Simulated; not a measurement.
## TaSi15C16: geometry relaxation (part 1 of 3)

TaSi15C16 (defect cell, 32 atoms in the cell), computed with DFT PBEsol, scalar-relativistic, plane waves, PAW, spin-polarised.

The structure derives from a Materials Project entry. It belongs to a series of runs on one base structure; here: Ta_Si, charge +0, atoms relaxed at the host's cell.

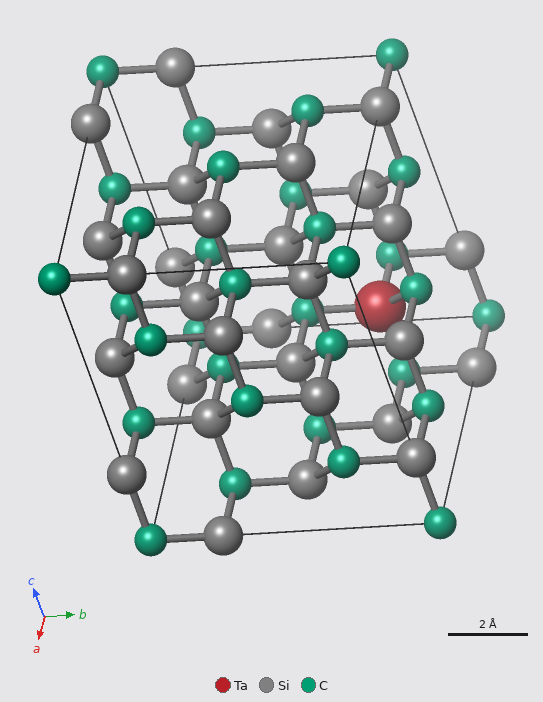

Fig. 1: The structure as given in the input (ball-and-stick view of the cell of the calculation, seen at an oblique angle). An atom can appear more than once, as a periodic image. Near neighbours in the periodic cell (some may lie outside the picture): Ta has 4 C at 1.89 Å; Si has 4 C at 1.89 Å; C has 3 Si at 1.89 Å and 1 Ta at 1.89 Å; C has 4 Si at 1.89 Å.

**Input file**
```yaml
crystal:
  lattice:
    - [-4.3567947592, -4.3567947592, 4.3567947592]
    - [4.3567947592, -4.3567947592, -4.3567947592]
    - [4.3567947592, 4.3567947592, 4.3567947592]
  atoms:
    - { symbol: Ta, position: [0.25, 0.75, 0.25], spin: 0.2 }
    - { symbol: Si, position: [0.0, 0.75, 0.5] }
    - { symbol: Si, position: [0.5, 0.5, 0.25] }
    - { symbol: Si, position: [0.25, 0.5, 0.5] }
    - { symbol: Si, position: [0.0, 0.5, 0.75] }
    - { symbol: Si, position: [0.75, 0.75, 0.75] }
    - { symbol: Si, position: [0.5, 0.75, 0.0] }
    - { symbol: Si, position: [0.0, 0.0, 0.25] }
    - { symbol: Si, position: [0.75, 0.25, 0.25] }
    - { symbol: Si, position: [0.5, 0.25, 0.5] }
    - { symbol: Si, position: [0.25, 0.25, 0.75] }
    - { symbol: Si, position: [0.0, 0.25, 0.0] }
    - { symbol: Si, position: [0.75, 0.5, 0.0] }
    - { symbol: Si, position: [0.75, 0.0, 0.5] }
    - { symbol: Si, position: [0.5, 0.0, 0.75] }
    - { symbol: Si, position: [0.25, 0.0, 0.0] }
    - { symbol: C, position: [0.25, 0.5, 0.25], spin: 0.2 }
    - { symbol: C, position: [0.0, 0.5, 0.5] }
    - { symbol: C, position: [0.5, 0.25, 0.25] }
    - { symbol: C, position: [0.25, 0.25, 0.5] }
    - { symbol: C, position: [0.0, 0.25, 0.75] }
    - { symbol: C, position: [0.75, 0.5, 0.75] }
    - { symbol: C, position: [0.5, 0.5, 0.0] }
    - { symbol: C, position: [1.0, 0.75, 0.25], spin: 0.2 }
    - { symbol: C, position: [0.75, 0.0, 0.25] }
    - { symbol: C, position: [0.5, 0.0, 0.5], spin: 0.2 }
    - { symbol: C, position: [0.25, 0.0, 0.75] }
    - { symbol: C, position: [0.0, 0.0, 0.0] }
    - { symbol: C, position: [0.75, 0.25, 0.0] }
    - { symbol: C, position: [0.75, 0.75, 0.5] }
    - { symbol: C, position: [0.5, 0.75, 0.75] }
    - { symbol: C, position: [0.25, 0.75, 0.0], spin: 0.2 }
  host:
    lattice:
      - [0.0, 2.1783973796, 2.1783973796]
      - [2.1783973796, 0.0, 2.1783973796]
      - [2.1783973796, 2.1783973796, 0.0]
    atoms:
      - { symbol: Si, position: [0.25, 0.25, 0.25] }
      - { symbol: C, position: [0.0, 0.0, 0.0] }
basis:
  ecutwfc: 420
  xc_grid: 2
kpoints:
  mp_grid: { grid: [2, 2, 2], shift: [0.5, 0.5, 0.5] }
hamiltonian:
  xc: pbesol
scf:
  occupations: { method: gaussian, width: 0.02 }
  lower_state_search: "off"
output:
  forces: true
  stress: false
  eigenvalues: true
  populations: true
  charged_corrections:
    defect_position: [0.25, 0.75, 0.25]
    epsilon: [[10.4361, 0.0, 0.0], [0.0, 10.4361, 0.0], [0.0, 0.0, 10.4361]]
  write_density: true
  write_potential: true
  elf: true
  volumetric_format: npy
magnetization:
  spin_polarized: true
relax:
  adjacent_minimum: "off"
  f_tol: 0.03
  max_steps: 40
```

Hardware: 8 threads of Arm Neoverse N1, 24 GiB of memory available, shared host.

Run as:
```bash
dft run input.yaml --threads 8 --pin off --max-ram 16384MiB --backend cpu --events-out ev --progress --plain --runs-dir out
```

**Output**
```
Engine: dft, aarch64-unknown-linux-gnu
Pseudopotentials: kind: paw
Pseudopotential: Ta, paw, valence charge 13, recommended cutoff 420 eV (normal), Ta.paw
Pseudopotential: Si, paw, valence charge 4, recommended cutoff 420 eV (normal), Si.paw
Pseudopotential: C, paw, valence charge 4, recommended cutoff 420 eV (normal), C.paw
Functional definition: PBEsol
  exchange = pbesol_x
  correlation = pbesol_c
Crystal: 32 atoms, lattice volume = 330.797 Å³
Basis set: ecut = 420 eV, 6531 PW (Γ), exchange–correlation on 108×108×108 points (8 copies of the dense FFT grid, shifted against one another)
Bands: 101, of which v1, the nominal top of the filled ones, is band 69 counted from 1 (68 counted from 0)
Symmetry: 24 space group operations
Space group: I-43m (ITA 217), of the structure as read, at distance tolerance 6.9e-5 Å
Magnetic group: BNS 217.78 (UNI 1580), of the structure as read, at distance tolerance 6.9e-5 Å
k-points: 2 of 8 (time reversal used)
Non-local potential: Ta, projectors of the file, l = 0: 3, l = 1: 2, l = 2: 2, l = 3: 1
Non-local potential: Si, projectors of the file, l = 0: 2, l = 1: 2, l = 2: 2
Non-local potential: C, projectors of the file, l = 0: 2, l = 1: 2, l = 2: 1
PAW form: soft (Blöchl's): semilocal exchange-correlation on the pseudo side does not see the compensation charge
PAW frozen core: Ta, regenerated for the run's functional, and the local potential with it (the file was generated under x = pbe(κ = 0.804, μ = 0.2195149727645171), c = pbe(β = 0.06672455060314922))
PAW frozen core: Si, regenerated for the run's functional, and the local potential with it (the file was generated under x = pbe(κ = 0.804, μ = 0.2195149727645171), c = pbe(β = 0.06672455060314922))
PAW frozen core: C, regenerated for the run's functional, and the local potential with it (the file was generated under x = pbe(κ = 0.804, μ = 0.2195149727645171), c = pbe(β = 0.06672455060314922))
PAW one-centre angular grid: Ta, 590 points (default); XC on 64 Gauss nodes
PAW one-centre angular grid: Si, 110 points (default); XC on 64 Gauss nodes
PAW one-centre angular grid: C, 110 points (default); XC on 64 Gauss nodes
Initial density: superposition of atomic densities (chi_scale 0.1, normalization cell, long waves kept (reshape's long-wave potential 0.10 eV rms))
Starting moments: Σ|m| = 1 μB on 5 of 32 sites
Initial wavefunctions: pseudopotential atomic-orbital guess
Functional: x = pbesol(κ = 0.804, μ = 0.12345679012345678), c = pbesol(β = 0.046)
SCF iter   1: F=—  HF=-23109.197270 eV  |F-HF|=—  |Δ(HF+E_count)|=         —  Δρ=7.59e-2 (↑7.28e-2 ↓7.59e-2)  dr2=9.70e1  dr2_m=4.21e-2  M=0.500 μB ∫|m|=0.515 μB  β_m=0.30  ethr=3.10e-3  ⟨swp⟩=6.0  Hψ=1842  notcnv=0  defer=36
preconditioner: auto → Kerker (q_TF=auto, 2.356 Å⁻¹)  [metal: Δε(μ)=0.000 eV  Ē_g=12.433 eV  σ=0.020 eV  W_gap=0.00  n_scr=78 (ndim 8)  ℏωp=23.2 eV  f_vac=0.000  D(μ)=33.38/eV (n_scr^D=428)]
spin=Collinear: Kerker preconditioning applied to the charge; magnetization (m = ρ↑ − ρ↓) channel mixes plain (no charge-response kernel on spin).
SCF iter   2: F=—  HF=-23091.861593 eV  |F-HF|=—  |Δ(HF+E_count)|=    1.73e1  Δρ=4.83e-2 (↑4.54e-2 ↓4.83e-2)  dr2=4.10e1  dr2_m=3.18e-2  M=0.109 μB ∫|m|=0.175 μB  β_m=0.30  ethr=3.10e-3  ⟨swp⟩=3.0  Hψ=763  notcnv=0  defer=107
preconditioner: auto → Resta (q_TF=auto, 2.356 Å⁻¹)  ε∞=4.7  [insulator: Δε(μ)=0.038 eV  Ē_g=12.101 eV  σ=0.020 eV  W_gap=0.82  n_scr=78 (ndim 8)  ℏωp=23.2 eV  f_vac=0.000  D(μ)=13.95/eV (n_scr^D=134)  ε∞_Penn≈4.7]
spin=Collinear: Resta preconditioning applied to the charge; magnetization (m = ρ↑ − ρ↓) channel mixes plain (no charge-response kernel on spin).
SCF iter   3: F=—  HF=-23080.058555 eV  |F-HF|=—  |Δ(HF+E_count)|=    1.18e1  Δρ=1.43e-2 (↑1.43e-2 ↓1.39e-2)  dr2=1.46e0  dr2_m=1.96e-2  M=0.394 μB ∫|m|=0.398 μB  β_m=0.30  ethr=3.10e-3  ⟨swp⟩=3.5  Hψ=643  notcnv=0  defer=107
SCF iter   4: F=—  HF=-23079.876483 eV  |F-HF|=—  |Δ(HF+E_count)|=   1.82e-1  Δρ=8.95e-3 (↑8.95e-3 ↓8.65e-3)  dr2=5.65e-1  dr2_m=1.01e-2  M=0.447 μB ∫|m|=0.449 μB  β_m=0.30  ethr=1.06e-3  ⟨swp⟩=1.0  Hψ=468  notcnv=0  defer=107
SCF iter   5: F=—  HF=-23079.799253 eV  |F-HF|=—  |Δ(HF+E_count)|=   7.72e-2  Δρ=1.90e-3 (↑1.68e-3 ↓1.90e-3)  dr2=1.70e-2  dr2_m=5.42e-3  M=0.481 μB ∫|m|=0.483 μB  β_m=0.30  ethr=4.12e-4  ⟨swp⟩=3.0  Hψ=580  notcnv=0  defer=108
SCF iter   6: F=—  HF=-23079.801056 eV  |F-HF|=—  |Δ(HF+E_count)|=   1.80e-3  Δρ=1.36e-3 (↑1.36e-3 ↓1.17e-3)  dr2=4.96e-3  dr2_m=3.06e-3  M=0.495 μB ∫|m|=0.497 μB  β_m=0.30  ethr=1.24e-5  ⟨swp⟩=2.0  Hψ=568  notcnv=0  defer=112
SCF iter   7: F=—  HF=-23079.802575 eV  |F-HF|=—  |Δ(HF+E_count)|=   1.52e-3  Δρ=8.66e-4 (↑7.24e-4 ↓8.66e-4)  dr2=6.78e-4  dr2_m=1.74e-3  M=0.499 μB ∫|m|=0.501 μB  β_m=0.30  ethr=3.62e-6  ⟨swp⟩=2.2  Hψ=563  notcnv=0  defer=112
Mixer restart at iter 7: flushing history
spin-set hold released at iteration 7 (site moments contracting): the magnetisation degrees of freedom join the quasi-Newton model from the next iteration; the mixer history was flushed
SCF iter   8: F=—  HF=-23079.803609 eV  |F-HF|=—  |Δ(HF+E_count)|=   1.03e-3  Δρ=6.33e-4 (↑5.66e-4 ↓6.33e-4)  dr2=2.93e-4  dr2_m=9.97e-4  M=0.500 μB ∫|m|=0.502 μB  β_m=0.65  ethr=4.95e-7  ⟨swp⟩=2.5  Hψ=527  notcnv=0  defer=112
SCF iter   9: F=—  HF=-23079.805131 eV  |F-HF|=—  |Δ(HF+E_count)|=   1.52e-3  Δρ=9.39e-5 (↑6.82e-5 ↓9.39e-5)  dr2=1.14e-5  dr2_m=1.79e-5  M=0.500 μB ∫|m|=0.508 μB  β_m=0.69  ethr=2.14e-7  ⟨swp⟩=2.0  Hψ=563  notcnv=0  defer=112
iter 10 did not close the SCF: its close was put off for a magnetic moment that had not settled (scf_convergence_deferred on its scf_iter line)
SCF iter  10: F=-23079.805160 eV  HF=-23079.805159 eV  |F-HF|=1.39e-6  |Δ(HF+E_count)|=   2.79e-5  Δρ=2.64e-5 (↑2.64e-5 ↓2.38e-5)  dr2=4.52e-7  dr2_m=1.81e-6  M=0.500 μB ∫|m|=0.511 μB  β_m=0.84  ethr=8.31e-9  ⟨swp⟩=20.2  Hψ=3914  notcnv=0
SCF iter  11: F=-23079.805161 eV  HF=-23079.805161 eV  |F-HF|=6.63e-8  |Δ(HF+E_count)|=   1.98e-6  Δρ=2.70e-6 (↑1.96e-6 ↓2.70e-6)  dr2=8.12e-8  dr2_m=7.02e-9  M=0.500 μB ∫|m|=0.512 μB  ethr=3.30e-10  ⟨swp⟩=7.5  Hψ=2464  notcnv=0
SCF 1 converged in 11 iterations: F = -23079.805161 eV  dr2 = 8.12e-8
  greatest PAW one-centre occupation: 1.000 electrons in one spin orbital (limit 2), on the Ta atom at site 0 (counted from 0), in its partial waves of l = 0
relax step   1: F+E_penalty+E_count = -23079.80516097 eV  Δ(F+E_penalty+E_count) = +0.000e0 eV  max|allowed force component| = 2.688e0 eV/Å  Δτ_max = 0.0000 Å  (11 SCF iters, dr2 threshold 2.25e-5 eV, accepted)
Initial density: handed on by an earlier stage of this run
Starting moments: Σ|m| = 1 μB on 5 of 32 sites; this step starts from the density that it was given
Initial wavefunctions: those handed on with the density
iter 1 solved again at ethr=1.29e-3 eV; its pass at ethr=3.10e-3 eV (dr2=1.77e0 eV) is discarded
SCF iter   1: F=—  HF=-23081.452773 eV  |F-HF|=—  |Δ(HF+E_count)|=         —  Δρ=7.69e-3 (↑6.80e-3 ↓7.69e-3)  dr2=1.78e0  dr2_m=1.18e-3  M=0.500 μB ∫|m|=0.513 μB  β_m=0.30  ethr=1.29e-3  ⟨swp⟩=1.0  Hψ=1360  notcnv=0  defer=92
preconditioner: auto → Resta (q_TF=auto, 2.356 Å⁻¹)  ε∞=5.0  [insulator: Δε(μ)=0.075 eV  Ē_g=11.597 eV  σ=0.020 eV  W_gap=0.67  n_scr=78 (ndim 8)  ℏωp=23.2 eV  f_vac=0.000  D(μ)=19.28/eV (n_scr^D=200)  ε∞_Penn≈5.0]
spin=Collinear: Resta preconditioning applied to the charge; magnetization (m = ρ↑ − ρ↓) channel mixes plain (no charge-response kernel on spin).
SCF iter   2: F=—  HF=-23081.146718 eV  |F-HF|=—  |Δ(HF+E_count)|=   3.06e-1  Δρ=4.53e-3 (↑3.83e-3 ↓4.53e-3)  dr2=4.57e-1  dr2_m=6.70e-4  M=0.500 μB ∫|m|=0.512 μB  β_m=0.46  ethr=1.29e-3  ⟨swp⟩=3.0  Hψ=370  notcnv=0  defer=92
SCF iter   3: F=—  HF=-23081.034974 eV  |F-HF|=—  |Δ(HF+E_count)|=   1.12e-1  Δρ=1.25e-3 (↑1.15e-3 ↓1.25e-3)  dr2=1.88e-2  dr2_m=1.44e-4  M=0.500 μB ∫|m|=0.512 μB  β_m=0.66  ethr=3.34e-4  ⟨swp⟩=3.0  Hψ=531  notcnv=0  defer=110
SCF iter   4: F=—  HF=-23081.029302 eV  |F-HF|=—  |Δ(HF+E_count)|=   5.67e-3  Δρ=2.93e-4 (↑2.83e-4 ↓2.93e-4)  dr2=1.82e-3  dr2_m=4.90e-6  M=0.500 μB ∫|m|=0.512 μB  β_m=0.68  ethr=1.37e-5  ⟨swp⟩=2.5  Hψ=734  notcnv=0  defer=112
SCF iter   5: F=—  HF=-23081.028968 eV  |F-HF|=—  |Δ(HF+E_count)|=   3.34e-4  Δρ=7.83e-5 (↑7.83e-5 ↓7.44e-5)  dr2=6.38e-5  dr2_m=3.78e-7  M=0.500 μB ∫|m|=0.513 μB  β_m=0.82  ethr=1.33e-6  ⟨swp⟩=2.0  Hψ=423  notcnv=0  defer=112
SCF iter   6: F=-23081.028963 eV  HF=-23081.028971 eV  |F-HF|=8.67e-6  |Δ(HF+E_count)|=   3.41e-6  Δρ=2.04e-5 (↑2.04e-5 ↓1.86e-5)  dr2=1.10e-5  dr2_m=8.23e-9  M=0.500 μB ∫|m|=0.513 μB  ethr=4.66e-8  ⟨swp⟩=19.0  Hψ=3651  notcnv=0
SCF 2 converged in 6 iterations: F = -23081.028963 eV  dr2 = 1.10e-5
relax step   2: F+E_penalty+E_count = -23081.02896282 eV  Δ(F+E_penalty+E_count) = -1.224e0 eV  max|allowed force component| = 3.903e-1 eV/Å  Δτ_max = 0.1149 Å  (6 SCF iters, dr2 threshold 1.00e-4 eV, accepted)
SCF iter   1: F=—  HF=-23081.074268 eV  |F-HF|=—  |Δ(HF+E_count)|=         —  Δρ=1.26e-3 (↑1.12e-3 ↓1.26e-3)  dr2=5.37e-2  dr2_m=3.42e-5  M=0.500 μB ∫|m|=0.512 μB  β_m=0.30  ethr=4.30e-4  ⟨swp⟩=3.0  Hψ=582  notcnv=0  defer=112
preconditioner: auto → Resta (q_TF=auto, 2.356 Å⁻¹)  ε∞=5.0  [insulator: Δε(μ)=0.074 eV  Ē_g=11.547 eV  σ=0.020 eV  W_gap=0.67  n_scr=78 (ndim 8)  ℏωp=23.2 eV  f_vac=0.000  D(μ)=19.28/eV (n_scr^D=200)  ε∞_Penn≈5.0]
spin=Collinear: Resta preconditioning applied to the charge; magnetization (m = ρ↑ − ρ↓) channel mixes plain (no charge-response kernel on spin).
SCF iter   2: F=—  HF=-23081.066015 eV  |F-HF|=—  |Δ(HF+E_count)|=   8.25e-3  Δρ=7.57e-4 (↑6.44e-4 ↓7.57e-4)  dr2=1.29e-2  dr2_m=2.16e-5  M=0.500 μB ∫|m|=0.512 μB  β_m=0.44  ethr=3.92e-5  ⟨swp⟩=2.5  Hψ=488  notcnv=0  defer=112
SCF iter   3: F=—  HF=-23081.062902 eV  |F-HF|=—  |Δ(HF+E_count)|=   3.11e-3  Δρ=2.20e-4 (↑2.03e-4 ↓2.20e-4)  dr2=4.96e-4  dr2_m=5.66e-6  M=0.500 μB ∫|m|=0.512 μB  β_m=0.57  ethr=9.39e-6  ⟨swp⟩=2.0  Hψ=446  notcnv=0  defer=112
SCF iter   4: F=—  HF=-23081.062681 eV  |F-HF|=—  |Δ(HF+E_count)|=   2.21e-4  Δρ=4.89e-5 (↑4.89e-5 ↓4.43e-5)  dr2=2.15e-5  dr2_m=5.11e-7  M=0.500 μB ∫|m|=0.512 μB  β_m=0.67  ethr=3.62e-7  ⟨swp⟩=2.0  Hψ=521  notcnv=0  defer=112
iter 5 did not close the SCF: its close was put off for a magnetic moment that had not settled (scf_convergence_deferred on its scf_iter line)
SCF iter   5: F=-23081.062680 eV  HF=-23081.062680 eV  |F-HF|=2.38e-7  |Δ(HF+E_count)|=   1.10e-6  Δρ=1.31e-5 (↑1.31e-5 ↓1.21e-5)  dr2=1.55e-6  dr2_m=2.89e-8  M=0.500 μB ∫|m|=0.512 μB  β_m=0.80  ethr=6.95e-9  ⟨swp⟩=17.8  Hψ=3597  notcnv=0
SCF iter   6: F=-23081.062680 eV  HF=-23081.062680 eV  |F-HF|=6.19e-9  |Δ(HF+E_count)|=   1.76e-8  Δρ=1.88e-6 (↑1.86e-6 ↓1.88e-6)  dr2=3.05e-8  dr2_m=7.12e-10  M=0.500 μB ∫|m|=0.512 μB  ethr=1.13e-9  ⟨swp⟩=7.0  Hψ=2245  notcnv=0
SCF 3 converged in 6 iterations: F = -23081.062680 eV  dr2 = 3.05e-8
relax step   3: F+E_penalty+E_count = -23081.06268012 eV  Δ(F+E_penalty+E_count) = -3.372e-2 eV  max|allowed force component| = 5.940e-2 eV/Å  Δτ_max = 0.0193 Å  (6 SCF iters, dr2 threshold 9.52e-6 eV, accepted)
SCF iter   1: F=—  HF=-23081.065732 eV  |F-HF|=—  |Δ(HF+E_count)|=         —  Δρ=4.03e-4 (↑3.80e-4 ↓4.03e-4)  dr2=3.19e-3  dr2_m=1.25e-6  M=0.500 μB ∫|m|=0.512 μB  β_m=0.30  ethr=3.27e-5  ⟨swp⟩=3.5  Hψ=738  notcnv=0  defer=112
preconditioner: auto → Resta (q_TF=auto, 2.356 Å⁻¹)  ε∞=5.0  [insulator: Δε(μ)=0.075 eV  Ē_g=11.539 eV  σ=0.020 eV  W_gap=0.67  n_scr=78 (ndim 8)  ℏωp=23.2 eV  f_vac=0.000  D(μ)=19.28/eV (n_scr^D=200)  ε∞_Penn≈5.0]
spin=Collinear: Resta preconditioning applied to the charge; magnetization (m = ρ↑ − ρ↓) channel mixes plain (no charge-response kernel on spin).
SCF iter   2: F=—  HF=-23081.065149 eV  |F-HF|=—  |Δ(HF+E_count)|=   5.83e-4  Δρ=2.30e-4 (↑2.13e-4 ↓2.30e-4)  dr2=7.73e-4  dr2_m=1.01e-6  M=0.500 μB ∫|m|=0.512 μB  β_m=0.44  ethr=2.33e-6  ⟨swp⟩=1.0  Hψ=468  notcnv=0  defer=112
SCF iter   3: F=—  HF=-23081.064906 eV  |F-HF|=—  |Δ(HF+E_count)|=   2.43e-4  Δρ=7.45e-5 (↑7.11e-5 ↓7.45e-5)  dr2=5.84e-5  dr2_m=3.29e-7  M=0.500 μB ∫|m|=0.513 μB  β_m=0.58  ethr=5.64e-7  ⟨swp⟩=2.2  Hψ=465  notcnv=0  defer=112
SCF iter   4: F=—  HF=-23081.064792 eV  |F-HF|=—  |Δ(HF+E_count)|=   1.14e-4  Δρ=1.38e-5 (↑1.38e-5 ↓1.16e-5)  dr2=1.79e-6  dr2_m=2.98e-8  M=0.500 μB ∫|m|=0.513 μB  β_m=0.74  ethr=4.26e-8  ⟨swp⟩=2.0  Hψ=497  notcnv=0  defer=112
SCF iter   5: F=—  HF=-23081.064792 eV  |F-HF|=—  |Δ(HF+E_count)|=   3.76e-8  Δρ=3.94e-6 (↑3.06e-6 ↓3.94e-6)  dr2=1.51e-7  dr2_m=2.46e-9  M=0.500 μB ∫|m|=0.513 μB  β_m=0.77  ethr=1.31e-9  ⟨swp⟩=2.0  Hψ=537  notcnv=0  defer=112
iter 6 did not close the SCF: its close was put off for a magnetic moment that had not settled (scf_convergence_deferred on its scf_iter line)
SCF iter   6: F=-23081.064792 eV  HF=-23081.064792 eV  |F-HF|=7.18e-9  |Δ(HF+E_count)|=   1.43e-8  Δρ=1.00e-6 (↑6.79e-7 ↓1.00e-6)  dr2=1.18e-8  dr2_m=2.14e-10  M=0.500 μB ∫|m|=0.513 μB  β_m=0.87  ethr=7.30e-11  ⟨swp⟩=14.8  Hψ=2715  notcnv=0
SCF iter   7: F=-23081.064792 eV  HF=-23081.064792 eV  |F-HF|=1.13e-10  |Δ(HF+E_count)|=  9.50e-10  Δρ=2.12e-7 (↑1.69e-7 ↓2.12e-7)  dr2=4.56e-10  dr2_m=1.98e-11  M=0.500 μB ∫|m|=0.513 μB  ethr=8.61e-12  ⟨swp⟩=5.0  Hψ=1889  notcnv=0
SCF 4 converged in 7 iterations: F = -23081.064792 eV  dr2 = 4.56e-10
relax step   4: F+E_penalty+E_count = -23081.06479190 eV  Δ(F+E_penalty+E_count) = -2.112e-3 eV  max|allowed force component| = 9.529e-3 eV/Å  Δτ_max = 0.0033 Å  (7 SCF iters, accepted)
```

The PBEsol relaxation behind this (32 atoms in its input) took 27 s (wall time) on 8 threads of Arm Neoverse N1. The machine was shared, so the time is rough. The program was a development build.
